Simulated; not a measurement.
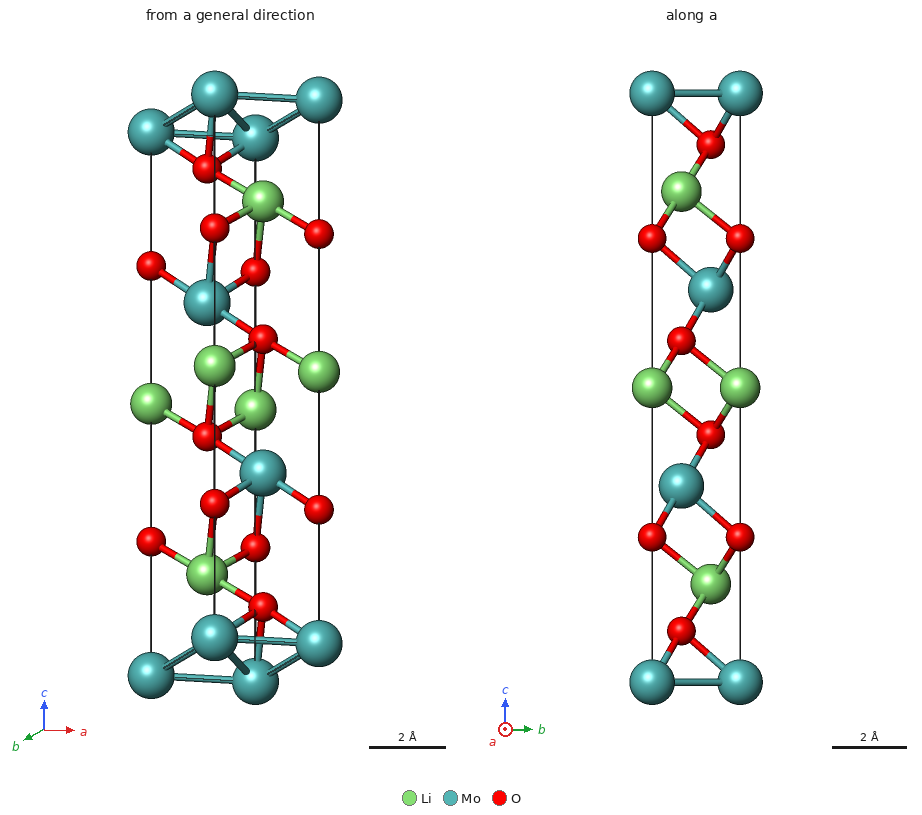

This ball-and-stick model is shown from a general direction and along the a axis. Atoms at the boundary of the conventional unit cell (the box) are drawn once for each face, edge or corner they touch.

Question: Work out the formula from the picture.

Answer: LiMoO₂. The cell holds 3 Li, 3 Mo, 6 O, counting shared atoms by their share.

Question: What kind of lattice is this?

Answer: Rhombohedral (trigonal R) lattice; the crystal system is trigonal.

Question: Name the space group.

Answer: R-3m (No. 166), with Li on 3b, Mo on 3a and O on 6c.

Question: How do the bonded atoms link up through the crystal?

Answer: With all bonds counted the structure is a three-dimensional framework. Leaving out the bonds to Li, what remains is MoO2 layers parallel to (001).

Provenance: a structure listed in the Materials Project. Earlier steps of the study may have refined or changed the cell and positions. It went into a calculation with the program.

At this level of theory the cell isn't at rest (compressed, at 5 GPa), so its distances can differ from those at equilibrium, the more so the softer the solid.

Time and hardware: the PBE single point behind this (4 atoms in its input) took 14 s on one thread (processor not recorded). Launch command: `dft run input.yaml --threads 1 --pin off --max-ram 1331MiB --backend cpu --events-out ev --progress --plain --runs-dir out`. The program was a development build.
